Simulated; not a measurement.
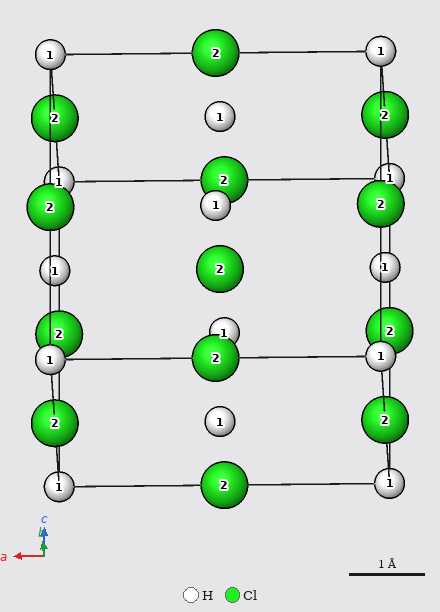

The starting point is crystalline HCl (set up in Fm-3m). The picture is a ball-and-stick view of the conventional cell (4 times the calculation's cell), seen from a free direction. Lengths and directions refer to the drawn axes.

Level of theory: DFT PBEsol, scalar-relativistic, plane waves, PAW. Settings: plane-wave cutoff 420 eV; k-point mesh 16 × 16 × 16; occupations gaussian; smearing width 0.1 eV; no spin polarisation.

Change: All lengths are scaled by −2.0 % (volume −6.0 %), the atoms keeping their fractional coordinates. No relaxation follows.

Predict the response.

It costs 9.1 meV per atom. Pressure: 0.0 GPa before, 4.7 GPa after. All forces vanish by symmetry. The space group stays Fm-3m (No. 225).

The changed structure in the same view:

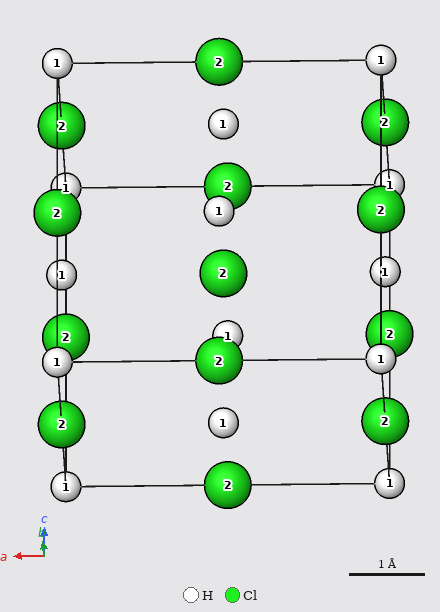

Limits of the set-up: without a dispersion correction the spacing of layers or molecules that only dispersion holds together is unreliable.

Wall times with 2 atoms in the input: PBEsol single point, 1.4 s; PBEsol cell relaxation, 6.6 s. They ran on one thread of Arm Neoverse V2. Each time covers all that its run computed. The hosts were shared with other jobs. The program was a development build.
